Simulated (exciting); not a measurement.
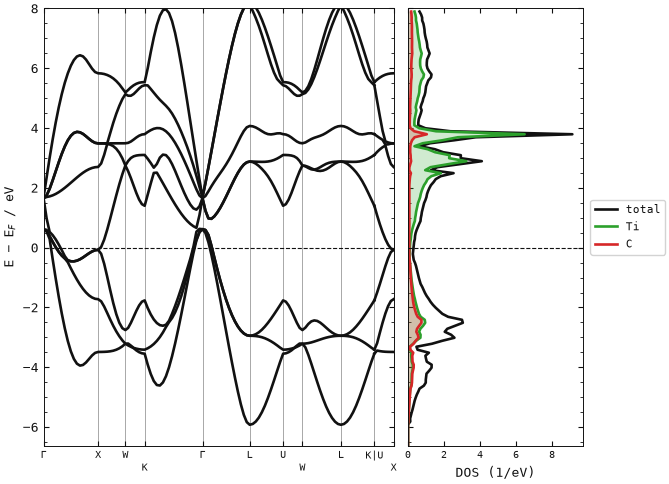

Band structure and density of states of rocksalt TiC, space group Fm-3m, 2 atoms in the primitive cell (cubic a = 4.331 Å). Level of theory: PBEsol, all-electron LAPW+lo, shipped species files, valence relativity iora*, no spin polarisation, no spin-orbit coupling, 11×11×11 k mesh, Gaussian smearing of 0.14 eV; code exciting. Energies are counted from the Fermi level. The partial curves are projected inside the muffin-tin spheres; the rest of the total lies in parts that aren't drawn and between the spheres.

A metal: 4 bands cross the Fermi level along this path. Bands cross the Fermi level on Γ–X, X–W, K–Γ, Γ–L and U–X, and not on W–K, L–U, U–W, W–L and L–K. The density of states at the Fermi level is about 0.31 per eV and cell (mean within 0.25 eV), or 0.15 per atom. By projected weight, the states within 0.3 eV of the Fermi level are Ti (61 %) and C (39 %).

The cell is a database's computed one. Bands are joined in order of energy, so crossings between the computed points show as kinks or gaps.

The PBEsol band structure behind this (2 atoms in its input) took 68 s on one thread of Intel Xeon 6975P-C (Granite Rapids). The host was shared with other jobs.
